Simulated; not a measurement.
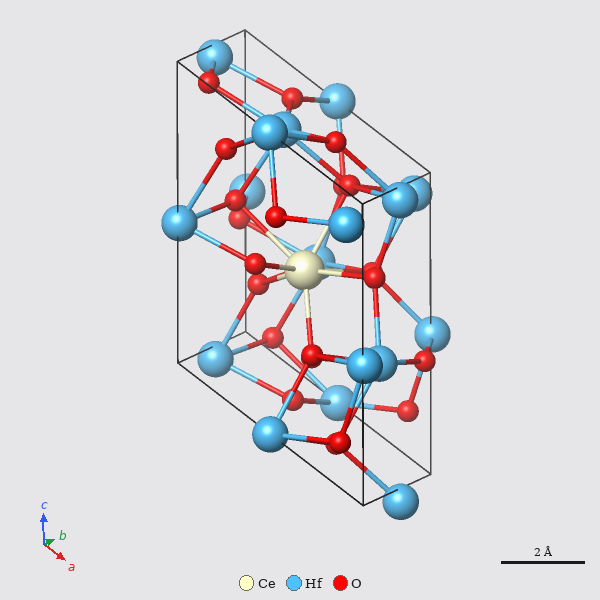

Crystal structure, ball-and-stick style, seen slightly off an axis. The lines enclose the supercell; boundary atoms appear with their images. The host is HfO$_{2}$, in a cell of 24 sites, and the cell is neutral.

**Which defect is modelled here, and what are its neighbours?**

Cerium on a hafnium site (a substitutional impurity). It is bonded to seven O at about 2.1 to 2.4 Å. Some metal-metal contacts may not be counted.

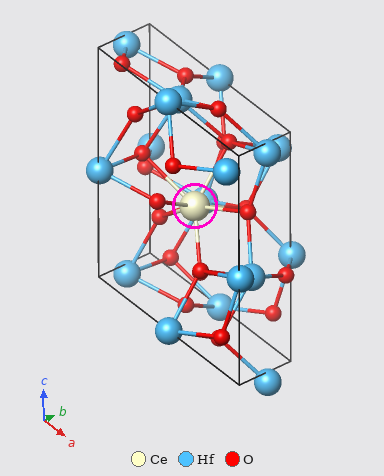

The same cell with a ring at the defect's site.

The atoms were relaxed in the host's cell with DFT PBE+U, scalar-relativistic, plane waves, PAW.

Time and hardware: the PBE+U relaxation behind this took 60 s of wall time on 8 threads of Intel Xeon at 2.5 GHz (Skylake/Cascade Lake). Shared machine; development build.
